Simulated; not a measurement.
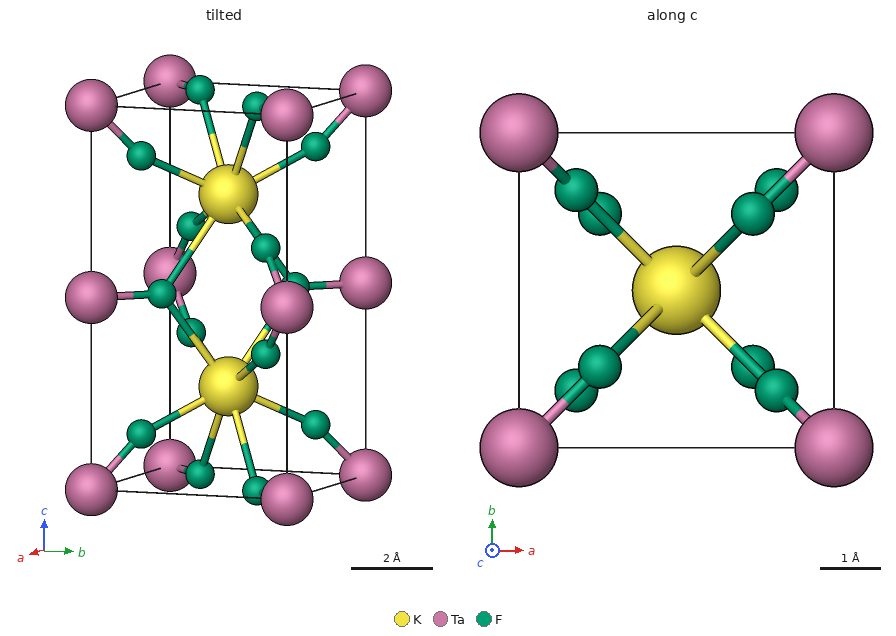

View slightly off an axis and along the c axis, drawn as a ball-and-stick model. Thin lines show the conventional unit cell, with boundary atoms drawn in all their periodic places.

KTaF₆, space group P4_2/mcm (No. 132), a = 5.264 Å, b = 5.264 Å, c = 9.673 Å, α = 90.00°, β = 90.00°, γ = 90.00°. Source of the structure: a structure listed in the Materials Project. Earlier steps of the study may have refined or changed the cell and positions. The program was used for an electronic-structure calculation on it.

This one geometry was computed with an electronic-structure code (DFT, plane waves, PAW) at five levels of theory: PBE0, r2SCAN, HSE06, PBE and PBE with spin-orbit coupling. It was relaxed beforehand with r2SCAN.

### Which level gives the highest pressure at this volume, and what does that say about its equilibrium volume?

Highest: PBE (3.3 GPa) and PBE with spin-orbit coupling (3.2 GPa), which points to the largest equilibrium volume. Lowest, with the smallest volume: PBE0 (0.3 GPa), r2SCAN (0.0 GPa) and HSE06 (0.3 GPa). Levels within 0.5 GPa of each other can't be told apart.

### How does the band gap change with the level of theory?

PBE with spin-orbit coupling: a gap of 6.43 eV, indirect; PBE: a gap of 6.55 eV, indirect; r2SCAN: a gap of 7.10 eV, indirect; HSE06: a gap of 8.63 eV, indirect; PBE0: a gap of 9.43 eV, indirect.

### Collect the results in a table.

| level | cutoff (eV) | k-mesh of the run's cell | gap (eV) | pressure (GPa) |
| --- | --- | --- | --- | --- |
| PBE0 | 420 | 4×4×2 | 9.43 | 0.3 |
| r2SCAN | 500 | 6×6×4 | 7.10 | 0.0 |
| HSE06 | 420 | 4×4×2 | 8.63 | 0.3 |
| PBE | 420 | 6×6×4 | 6.55 | 3.3 |
| PBE with spin-orbit coupling | 420 | 6×6×4 | 6.43 | 3.2 |

Gaps are taken on the k-mesh or band path of each run.

Timing: 5 timed runs behind this (inputs of 16 atoms) took 21 s to 2.3 min of wall time each (median 38 s), on one NVIDIA H100 GPU, with 2 threads of AMD EPYC 7R13 (Zen 3). For example: r2SCAN single point, 21 s; PBE band structure, 38 s; HSE06 single point, 78 s; PBE0 single point, 2.3 min. Each time covers all that its run computed. The hosts were shared with other jobs. The program was a development build.
